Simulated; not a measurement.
# Run report: MoS2, single-point calculation

- system: MoS2 (R-3m, 6 atoms in the cell)
- method: DFT, PBE+U, PAW, plane waves, scalar-relativistic, Ueff = 3.1 eV on Mo d, spin-polarised

The structure derives from an entry of the Crystallography Open Database. It belongs to a series of runs on one base structure; here: opposed moments +-, plain SCF. Figures and captions count atoms from 1; the log counts them from 0 in places.

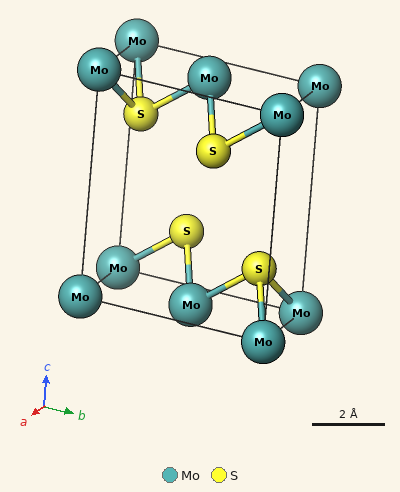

Figure 1. The structure as given in the input (ball-and-stick view of the reduced cell, seen slightly off an axis). Near neighbours in the crystal (not all of them lie inside the picture): Mo has 6 S at 2.39 Å; S has 3 Mo at 2.39 Å.

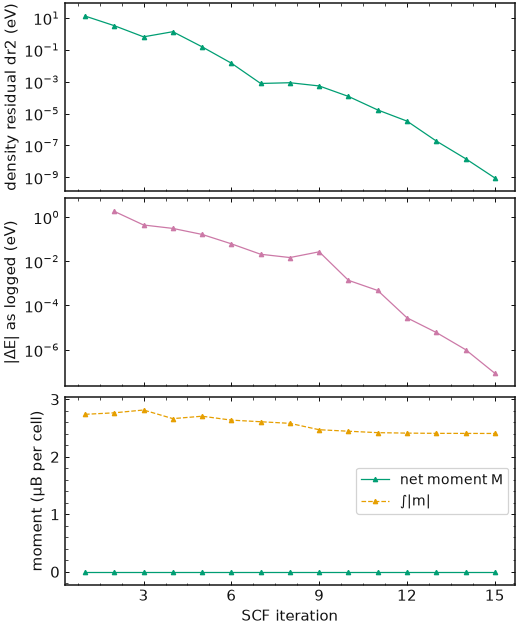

Figure 2. Convergence of the self-consistent field: density residual dr2, size of the energy change and magnetic moment against the SCF iteration. The residual comes down, with one marked jump up, by a factor of about 2, at step 4. The net moment stays at 0.0 μB per cell.

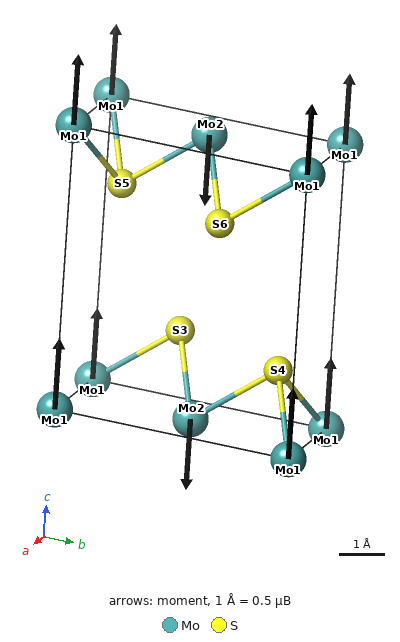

Figure 3. Magnetic moments of the sites as black arrows (ball-and-stick view of the reduced cell, seen slightly off an axis; atoms are numbered from 1 in the order of the input); small moments hardly show. The run is collinear, so the axis drawn is arbitrary. Site moments: Mo1 (0.80 μB); Mo2 (−0.80 μB). They are counted near the atoms and needn't add up to the moment of the cell.

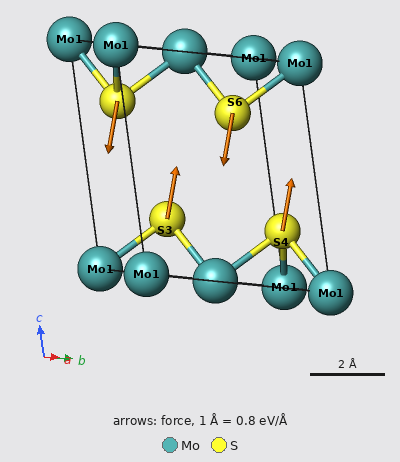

Figure 4. Forces on the atoms as orange arrows (ball-and-stick view of the reduced cell, seen at an oblique angle; atoms are numbered from 1 in the order of the input). The largest act on all 4 S atoms (1.18 eV/Å). The geometry is not a stationary point of this energy.

These pictures come from the run below.

**Input file**
```yaml
crystal:
  lattice:
    - [1.58550075, 0.91538928, 6.115]
    - [-3.17100149, 1.83077856, 12.23]
    - [0.0, -1.83077856, 6.115]
  atoms:
    - { symbol: Mo, position: [0.0, 0.0, 0.0], spin: 2.0 }
    - { symbol: Mo, position: [0.0, 0.5, 0.0], spin: -2.0 }
    - { symbol: S, position: [0.75, 0.375, 0.75] }
    - { symbol: S, position: [0.75, 0.875, 0.75] }
    - { symbol: S, position: [0.25, 0.125, 0.25] }
    - { symbol: S, position: [0.25, 0.625, 0.25] }
magnetization:
  spin_polarized: true
hamiltonian:
  xc: pbe
  pseudopotentials: { kind: paw }
  hubbard: { sites: [{ species: Mo, l: d, u_eff: 3.1 }] }
basis:
  ecutwfc: 420
kpoints:
  mp_grid: { grid: [7, 4, 7] }
scf:
  occupations: { method: fermi_dirac, width: 0.1 }
  lower_state_search: "off"
output:
  forces: true
  stress: true
```

**What the program printed**
```
basis.fft_grid_basis auto: the FFT boxes are laid along the combinations [[1, 0, -1], [-1, 1, -1], [0, 0, 1]] of the cell's own vectors, 3.171, 5.492 and 6.383 Å long. The dense box has 24×40×45 points. Along the cell's own vectors, as sized, it would have 45×90×45, 4.22 times as many. [...]
Mo: projections on atomic orbitals take those of the free atom [Ar 3d10] 4s2 4p6 4d5 5s1, of charge +0.00 (hamiltonian.pseudopotentials.projection_atoms); the dataset's partial waves leave at most 6.0e-6 of an orbital's norm unspanned inside its sphere
S: projections on atomic orbitals take those of the free atom [Ne] 3s2 3p4, of charge +0.00 (hamiltonian.pseudopotentials.projection_atoms); the dataset's partial waves leave at most 1.6e-7 of an orbital's norm unspanned inside its sphere
Engine: dft, x86_64-unknown-linux-gnu
Pseudopotentials: kind: paw
Pseudopotential: Mo, paw, valence charge 14, recommended cutoff 420 eV (normal), Mo.paw
Pseudopotential: S, paw, valence charge 6, recommended cutoff 420 eV (normal), S.paw
Functional definition: PBE
  parameter kappa = 0.804
  parameter beta = 0.06672455060314922
  exchange = pbe_x(kappa = kappa, mu = beta*pi^2/3)
  correlation = pbe_c(beta = beta)
Crystal: 6 atoms, lattice volume = 106.500 Å³
Basis set: ecut = 420 eV, 2055 PW (Γ), FFT grids on a1−a3, −a1+a2−a3, a3, exchange–correlation on 48×80×90 points (8 copies of the dense FFT grid, shifted against one another)
Bands: 34, of which v1, the nominal top of the filled ones, is band 26 counted from 1 (25 counted from 0)
Symmetry: 4 space group operations
Space group: C2/m (ITA 12), of the structure as read, at distance tolerance 4.7e-5 Å
Magnetic group: BNS 12.63 (UNI 70), of the structure as read, at distance tolerance 4.7e-5 Å
k-points: 60 of 196
Non-local potential: Mo, projectors of the file, l = 0: 3, l = 1: 2, l = 2: 2, l = 3: 1
Non-local potential: S, projectors of the file, l = 0: 2, l = 1: 2, l = 2: 2
PAW form: soft (Blöchl's): semilocal exchange-correlation on the pseudo side does not see the compensation charge
PAW one-centre angular grid: Mo, 590 points (default); XC on 64 Gauss nodes
PAW one-centre angular grid: S, 110 points (default); XC on 64 Gauss nodes
Initial density: superposition of atomic densities (chi_scale 0.1, normalization cell)
Starting moments: Σ|m| = 4 μB on 2 of 6 sites
Starting magnetic order: antiferromagnet; a translation exchanges its spin sublattices: spin-degenerate at every k-point
Initial wavefunctions: pseudopotential atomic-orbital guess
Functional: x = pbe(κ = 0.804, μ = 0.2195149727645171), c = pbe(β = 0.06672455060314922)
spin-down is spin-up translated by (0, 0.5, 0): one eigenproblem is solved per k-point and the antiferromagnetic symmetry of the starting moments is kept exactly by this SCF (crystal.symmetry.spin_inversion_symmetry: false solves both channels; [...]
SCF iter   1: F=—  HF=-13518.289790 eV  |F-HF|=—  |Δ(HF+E_count)|=         —  Δρ=5.64e-2 (↑5.64e-2 ↓5.64e-2)  dr2=1.31e1  dr2_m=1.25e0  M=0.000 μB ∫|m|=2.741 μB  β_m=0.30  ethr=3.10e-3  ⟨swp⟩=6.8  Hψ=9112  notcnv=0  defer=1
preconditioner: auto → Kerker (q_TF=auto, 2.421 Å⁻¹)  [metal: Δε(μ)=0.020 eV  Ē_g=9.098 eV  σ=0.100 eV  W_gap=0.05  n_scr=28 (ndim 8)  ℏωp=21.6 eV  f_vac=0.002  D(μ)=2.69/eV (n_scr^D=14)]
spin=Collinear: Kerker preconditioning applied to the charge; magnetization (m = ρ↑ − ρ↓) channel mixes plain (no charge-response kernel on spin).
SCF iter   2: F=—  HF=-13516.493546 eV  |F-HF|=—  |Δ(HF+E_count)|=    1.80e0  Δρ=3.43e-2 (↑3.43e-2 ↓3.43e-2)  dr2=3.25e0  dr2_m=5.80e-1  M=0.000 μB ∫|m|=2.767 μB  β_m=0.30  ethr=3.10e-3  ⟨swp⟩=3.3  Hψ=4528  notcnv=0  defer=9
SCF iter   3: F=—  HF=-13516.058645 eV  |F-HF|=—  |Δ(HF+E_count)|=   4.35e-1  Δρ=1.88e-2 (↑1.88e-2 ↓1.88e-2)  dr2=6.48e-1  dr2_m=2.58e-1  M=0.000 μB ∫|m|=2.816 μB  β_m=0.30  ethr=3.10e-3  ⟨swp⟩=3.5  Hψ=4134  notcnv=0  defer=9
SCF iter   4: F=—  HF=-13516.363715 eV  |F-HF|=—  |Δ(HF+E_count)|=   3.05e-1  Δρ=1.93e-2 (↑1.93e-2 ↓1.93e-2)  dr2=1.36e0  dr2_m=1.84e-1  M=0.000 μB ∫|m|=2.666 μB  β_m=0.30  ethr=1.25e-3  ⟨swp⟩=3.1  Hψ=4683  notcnv=0
SCF iter   5: F=—  HF=-13516.200533 eV  |F-HF|=—  |Δ(HF+E_count)|=   1.63e-1  Δρ=9.87e-3 (↑9.87e-3 ↓9.87e-3)  dr2=1.53e-1  dr2_m=8.15e-2  M=0.000 μB ∫|m|=2.708 μB  β_m=1.00  ethr=1.25e-3  ⟨swp⟩=3.1  Hψ=4095  notcnv=0
SCF iter   6: F=—  HF=-13516.261846 eV  |F-HF|=—  |Δ(HF+E_count)|=   6.13e-2  Δρ=2.22e-3 (↑2.22e-3 ↓2.22e-3)  dr2=1.44e-2  dr2_m=2.53e-3  M=0.000 μB ∫|m|=2.640 μB  β_m=0.30  ethr=2.93e-4  ⟨swp⟩=2.7  Hψ=4181  notcnv=0
SCF iter   7: F=—  HF=-13516.282501 eV  |F-HF|=—  |Δ(HF+E_count)|=   2.07e-2  Δρ=1.63e-3 (↑1.63e-3 ↓1.63e-3)  dr2=7.70e-4  dr2_m=2.27e-3  M=0.000 μB ∫|m|=2.612 μB  β_m=0.30  ethr=2.76e-5  ⟨swp⟩=2.2  Hψ=3126  notcnv=0
Mixer restart at iter 7: flushing history
spin-set hold released at iteration 7 (site moments contracting): the magnetisation degrees of freedom join the quasi-Newton model from the next iteration; the mixer history was flushed
SCF iter   8: F=—  HF=-13516.297232 eV  |F-HF|=—  |Δ(HF+E_count)|=   1.47e-2  Δρ=1.55e-3 (↑1.55e-3 ↓1.55e-3)  dr2=8.55e-4  dr2_m=2.11e-3  M=0.000 μB ∫|m|=2.584 μB  β_m=0.62  ethr=1.48e-6  ⟨swp⟩=2.6  Hψ=3706  notcnv=0
SCF iter   9: F=—  HF=-13516.323927 eV  |F-HF|=—  |Δ(HF+E_count)|=   2.67e-2  Δρ=8.94e-4 (↑8.94e-4 ↓8.94e-4)  dr2=5.37e-4  dr2_m=6.77e-4  M=0.000 μB ∫|m|=2.473 μB  β_m=0.76  ethr=1.48e-6  ⟨swp⟩=3.2  Hψ=4341  notcnv=0
SCF iter  10: F=—  HF=-13516.325299 eV  |F-HF|=—  |Δ(HF+E_count)|=   1.37e-3  Δρ=4.15e-4 (↑4.15e-4 ↓4.15e-4)  dr2=1.18e-4  dr2_m=1.59e-4  M=0.000 μB ∫|m|=2.447 μB  β_m=0.88  ethr=1.03e-6  ⟨swp⟩=2.0  Hψ=3590  notcnv=0
SCF iter  11: F=—  HF=-13516.325775 eV  |F-HF|=—  |Δ(HF+E_count)|=   4.76e-4  Δρ=8.59e-5 (↑8.59e-5 ↓8.59e-5)  dr2=1.67e-5  dr2_m=5.42e-6  M=0.000 μB ∫|m|=2.422 μB  β_m=0.94  ethr=2.27e-7  ⟨swp⟩=2.2  Hψ=3668  notcnv=0
SCF iter  12: F=—  HF=-13516.325802 eV  |F-HF|=—  |Δ(HF+E_count)|=   2.77e-5  Δρ=3.92e-5 (↑3.92e-5 ↓3.92e-5)  dr2=3.34e-6  dr2_m=1.26e-6  M=0.000 μB ∫|m|=2.414 μB  β_m=0.97  ethr=3.20e-8  ⟨swp⟩=2.0  Hψ=3377  notcnv=0
SCF iter  13: F=—  HF=-13516.325809 eV  |F-HF|=—  |Δ(HF+E_count)|=   6.02e-6  Δρ=1.56e-5 (↑1.56e-5 ↓1.56e-5)  dr2=1.88e-7  dr2_m=2.14e-7  M=0.000 μB ∫|m|=2.410 μB  β_m=0.99  ethr=6.42e-9  ⟨swp⟩=2.0  Hψ=3596  notcnv=0
iter 14 did not close the SCF: its close was put off for a magnetic moment that had not settled (scf_convergence_deferred on its scf_iter line)
SCF iter  14: F=-13516.325810 eV  HF=-13516.325810 eV  |F-HF|=2.97e-8  |Δ(HF+E_count)|=   1.01e-6  Δρ=5.13e-6 (↑5.13e-6 ↓5.13e-6)  dr2=1.47e-8  dr2_m=2.15e-8  M=0.000 μB ∫|m|=2.409 μB  β_m=0.99  ethr=1.92e-10  ⟨swp⟩=5.0  Hψ=7162  notcnv=0
SCF iter  15: F=-13516.325810 eV  HF=-13516.325810 eV  |F-HF|=1.46e-9  |Δ(HF+E_count)|=   8.62e-8  Δρ=1.11e-6 (↑1.11e-6 ↓1.11e-6)  dr2=9.05e-10  dr2_m=8.93e-10  M=0.000 μB ∫|m|=2.408 μB  ethr=2.83e-11  ⟨swp⟩=2.0  Hψ=6802  notcnv=0
the last iteration of the SCF fills more bands at one k-point than at another: 25 at σ=↑ k=6 and 26 at σ=↑ k=0; 25 at σ=↓ k=6 and 26 at σ=↓ k=0 (a band counts as filled where it holds over half of its capacity, the bands of one level by their mean; [...]
SCF 1 converged in 15 iterations: F = -13516.325810 eV  dr2 = 9.05e-10
  greatest PAW one-centre occupation: 0.998 electrons in one spin orbital (limit 2), on the Mo atom at site 1 (counted from 0), in its partial waves of l = 0
SCF converged after 15 iterations
Magnetization: 0.0000 μB (26.0000 up, 26.0000 down)
Absolute magnetization: 2.4080 μB (∫|ρ↑−ρ↓|, with the PAW one-centre terms)
Spin contamination: 0.8513 ħ² per cell (⟨S²⟩ above its minimum at these occupations)
Per-site moments (μB) at R_I (Å): [(0.7989709388852407, 0.9838645332497642), (-0.7989709388852405, 0.9838645332497641), (-0.008745703073939714, 0.9838645332497641), (0.008745703073939728, 0.9838645332497642), (0.008745703073939818, 0.9838645332497646), (-0.008745703073939822, 0.9838645332497646)]
Free energy (F): -13516.325810 eV
Harris-Foulkes:  -13516.325810 eV  (|F-HF|=1.46e-9)
Internal energy: -13516.257626 eV  (E = F + TS)
E sigma→0 (E₀):  -13516.291718 eV
Entropy (-TS):   -0.068183 eV (-11.364 meV/atom)
Fermi energy:    10.927192 eV
--- Per-component energies (eV) ---
  E_band       = -309.679504
  E_kinetic    = 1319.413007
  E_local      = -3961.499103  (includes V_loc(G=0)·N_el)
  E_nonlocal   = 400.720598
  E_hartree    = 1527.144555
  E_xc         = -758.862616
  E_vxc        = -812.427544  (∫ρ·V_xc dr)
  E_hubbard    = 6.956165  (on-site DFT+U / exact-exchange correction)
  E_vhub       = -2.039060  (the Hubbard potential's part of the band-sum identity)
  E_paw        = -8804.251124  (= ΣΔE_a)
  E_vpaw       = -308.136053  (= ΣTr[D̂ρ^β])
  E_aug_tail   = 0.000082  (compensation charges beyond the density's cutoff)
  E_ewald      = -3245.879190
  E_smearing   = -0.068183  (= −TS)
  E_closure    = 0.000000  (closes the sum)
  Σ components = -13516.325810   (vs F -13516.325810, Δ=0.00e0)
--- Forces (eV/Å), atoms counted from 1 ---
  atom   1  Mo     0.00000000     0.00000000     0.00000000
  atom   2  Mo    -0.00000000    -0.00000000     0.00000000
  atom   3  S     -0.08006616     0.04622622     1.17520295
  atom   4  S     -0.08006616     0.04622622     1.17520295
  atom   5  S      0.08006616    -0.04622622    -1.17520295
  atom   6  S      0.08006616    -0.04622622    -1.17520295
  max |Σ_I F_I| component: 1.39e-17 eV/Å
--- Stress (GPa, compression-positive) ---
       11.531493      -1.631971      -0.745339
       -1.631971       9.647055       0.430322
       -0.745341       0.430323      12.482530
  P = ⅓ Tr σ = 11.2204 GPa (112.204 kbar)
Occupation matrices written to [file]
```

**Summary**

```json
{"quantity": "outcome", "value": "converged"}
{"quantity": "space group (tolerance 0.01 Å)", "value": "R-3m (166)"}
{"quantity": "electrons treated", "value": "52"}
{"quantity": "free energy", "value": "−13516.3258 eV"}
{"quantity": "Fermi energy", "value": "10.927 eV"}
{"quantity": "net moment of the cell", "value": "0.00 μB"}
{"quantity": "integrated absolute moment", "value": "2.41 μB"}
{"quantity": "pressure", "value": "11.22 GPa"}
{"quantity": "largest force (length of the vector)", "value": "1.179 eV/Å"}
{"quantity": "hardware", "value": "2 threads of an x86-64 CPU, shared host"}
{"quantity": "wall time", "value": "11 s (CPU time 22 s)"}
{"quantity": "peak memory", "value": "0.75 GiB"}
```

**Notes**

The cell is under a pressure of 11.2 GPa at this level, so it is not at its volume of zero pressure.
